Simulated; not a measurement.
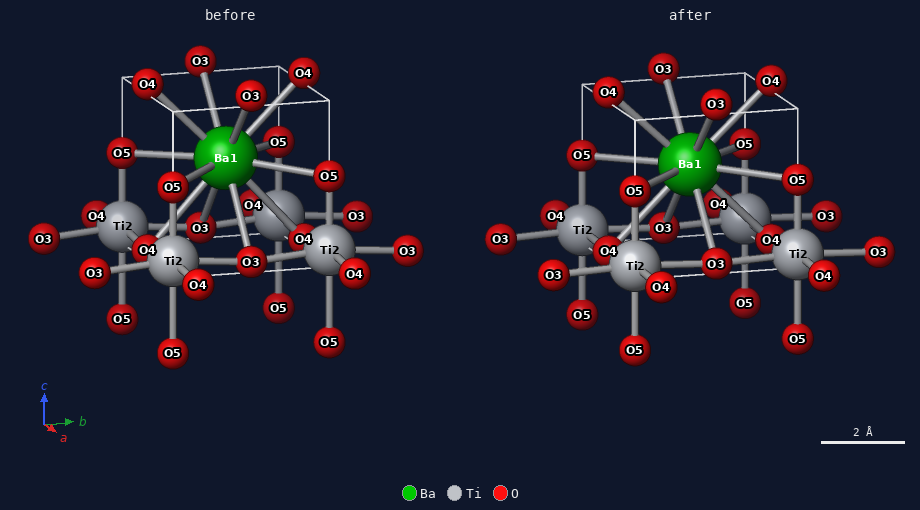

Left: crystalline BaTiO₃ (built on the database structure type) at its r2SCAN-relaxed geometry. Right: the same structure after one change, at the same scale. Style: ball-and-stick. Shown: the cell of the calculation, slightly off an axis.

These are results of DFT, PBE, plane waves, PAW, not measurements. (plane-wave cutoff 420 eV; k-point mesh 6 × 6 × 6; occupations fermi dirac; smearing width 0.02 eV; no spin polarisation)

> What distinguishes the right structure from the left one?

The cell is strained by −4.3 % along c and +4.0 % across it (volume +3.5 %). The atoms and the free axis were relaxed with r2SCAN under that strain, and this is a single point on that geometry.

> And its effect?

Some distances before and after: O–Ti 2.292 → 2.094 Å, Ba–O 2.813 → 2.922 Å, O–Ti 1.993 → 2.067 Å, Ba–O 2.925 → 2.883 Å. The space group stays P4mm (No. 99). The energy rises by 23.8 meV per atom. The pressure goes from 3.2 to −3.6 GPa. The principal stresses (compression positive) are 3.2 GPa along c and −6.9 GPa across it. The largest force is 0.087 eV/Å, on O5, along +c. The forces point along the displacements, not back (cosine 0.60).

Cost: of two timed runs behind this (PBE single point; inputs of 5 atoms), the shorter took 3 s of wall time and the longer 3.1 s, on 2 threads of AMD EPYC 7R13 (Zen 3). Launch command: `dft run input.yaml --threads 2 --pin off --max-ram 20275MiB --backend cpu --events-out ev --progress --plain --runs-dir out`. The hosts were shared with other jobs. The program was a development build.
